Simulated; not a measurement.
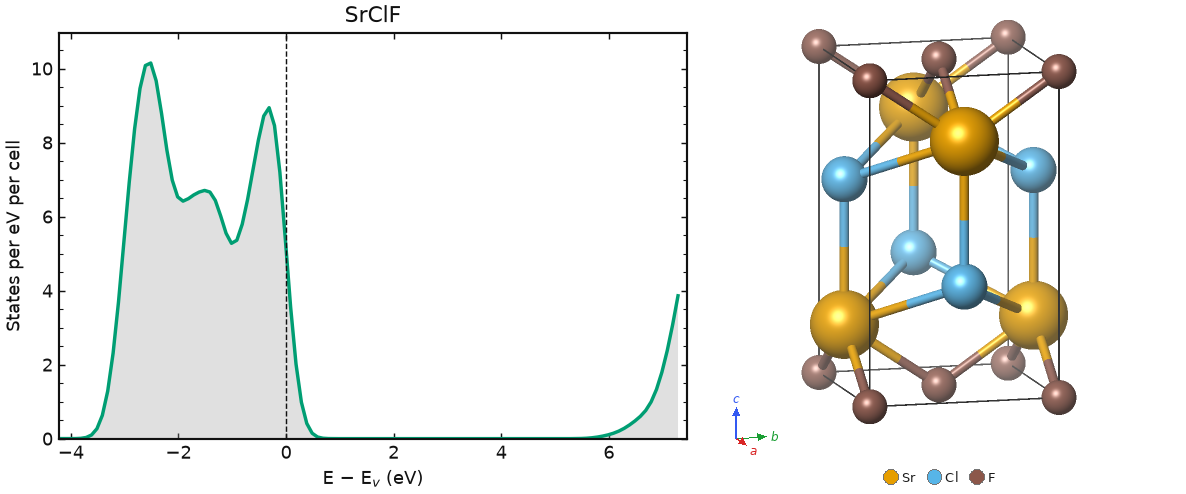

Density of states, beside the structure. Energies are counted from the top of the valence band. The DOS curve is built from the levels of the k mesh with Gaussians 0.55 eV wide, which also blur the band edges; ripples of that width can come from the mesh.

Structure: SrClF, space group P4/nmm, 6 atoms in the cell, relaxed with r2SCAN; a = 4.124 Å, c = 6.982 Å (tetragonal axes).

PBE, built-in PAW set, no spin polarisation, no spin-orbit coupling, 6×6×4 k mesh, 420 eV cutoff.

Question: Is there a gap at the Fermi level, and how wide?

Answer: There is a gap; over the k points computed it is 5.94 eV (direct to within 0.02 eV).

LDA, GGA and most meta-GGA functionals understate gaps.

Time and hardware: the PBE band structure behind this (6 atoms in its input) took 7.3 s of wall time on 2 threads (processor not recorded). The program was a development build.
